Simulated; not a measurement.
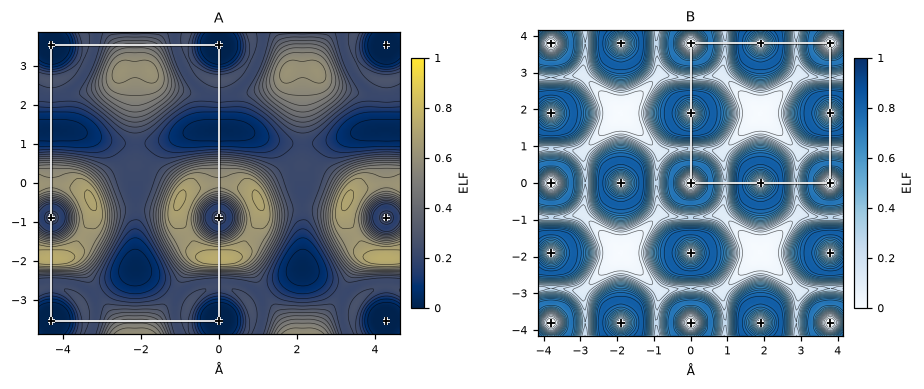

The ELF of 2 systems, each on a plane through atoms (crosses mark nuclei in the plane).

Computed with an electronic-structure code, DFT PBEsol, scalar-relativistic, plane waves, PAW.

System 1: InAs, the (010) plane of the conventional cell. Space group P6₃mc; a structure from a database of computed crystals, not necessarily the ambient phase.

```cif
data_structure
_symmetry_space_group_name_H-M 'P 1'
_symmetry_Int_Tables_number 1
_cell_length_a 4.2946
_cell_length_b 4.2946
_cell_length_c 7.0577
_cell_angle_alpha 90.000
_cell_angle_beta 90.000
_cell_angle_gamma 120.000
_cell_volume 112.73
loop_
_atom_site_label
_atom_site_type_symbol
_atom_site_fract_x
_atom_site_fract_y
_atom_site_fract_z
_atom_site_occupancy
In1 In 0.66667 0.33333 0.50055 1
In2 In 0.33333 0.66667 0.00055 1
As1 As 0.66667 0.33333 0.87495 1
As2 As 0.33333 0.66667 0.37495 1
```

System 2: WO3, the (100) plane of the conventional cell. Space group Pm-3m; a structure from a database of computed crystals, not necessarily the ambient phase.

```
CELL_PARAMETERS angstrom
3.79956 0.00000 0.00000
0.00000 3.79956 0.00000
0.00000 0.00000 3.79956
ATOMIC_POSITIONS crystal
W 0.00000 0.00000 0.00000
O 0.00000 0.00000 0.50000
O 0.00000 0.50000 0.00000
O 0.50000 0.00000 0.00000
```

**Which map belongs to which system?**

Panel A is system 1, InAs: the plane holds In and As. In–As (2.64 Å): the ELF peaks at about 0.75 between the atoms. Panel B is system 2, WO3: the plane holds W and O. W–O (1.90 Å): the ELF peaks at about 0.80 in the valence shell of O, 0.6 Å from its nucleus, and drops to about 0.25 between the two atoms.

Of two timed runs behind this (PBEsol cell relaxation; inputs of 4 atoms), the shorter needed 15 s of wall time and the longer 57 s, on 1 to 2 threads of Arm Neoverse V2. Launch command of the longer: `dft run input.yaml --threads 2 --pin off --max-ram 5120MiB --backend cpu --events-out ev --progress --plain --runs-dir out`. The hosts were shared with other jobs. The program was a development build.
